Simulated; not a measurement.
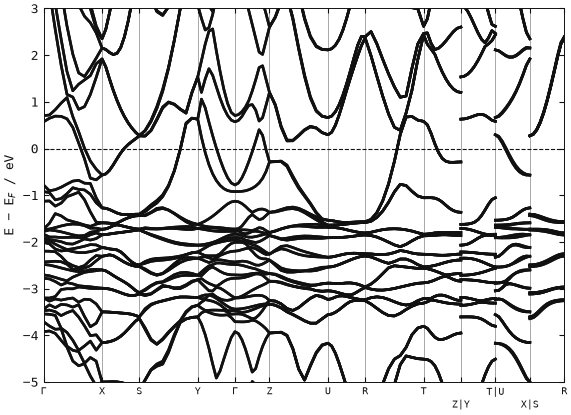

Band structure. Energies are counted from the Fermi level.

**What lattice type does the k path imply?**

A primitive orthorhombic lattice: the path Γ–X–S–Y–Γ–Z–U–R–T–Z|Y–T|U–X|S–R runs through the special points of its Brillouin zone.

Calculation on NiGe, space group Pnma, 8 atoms in the cell; a = 5.38 Å, b = 3.43 Å, c = 5.81 Å, α = 90.00°, β = 90.00°, γ = 90.00°.

Method: PBEsol, built-in PAW, non-collinear spin, ferromagnetic start that ends with little or no moment, spin-orbit coupling, 5×8×5 k mesh, 420 eV cutoff, Fermi-Dirac smearing of 0.05 eV.

**Metal, semiconductor or insulator?**

A metal: bands cross the Fermi level along this path.

The PAW data sets were made with another functional. The cell is at −3 GPa in this functional. Bands are joined in order of energy, so crossings between the computed points show as kinks or gaps. In reduced coordinates of the cell that was run, X is (0, −0.5, 0), S is (−0.5, −0.5, 0), Y is (−0.5, 0, 0), Z is (0, 0, −0.5), U is (0, −0.5, −0.5), R is (−0.5, −0.5, −0.5) and T is (−0.5, 0, −0.5).

The PBEsol band structure with spin-orbit coupling behind this (8 atoms in its input) took 9.6 min (wall time) on 4 threads of Arm Neoverse V2, with a peak memory of 3.5 GiB. Command: `dft run input.yaml --threads 4 --pin off --max-ram 11264MiB --backend cpu --events-out ev --progress --plain --runs-dir out`. The host was shared, and the program was a development build.
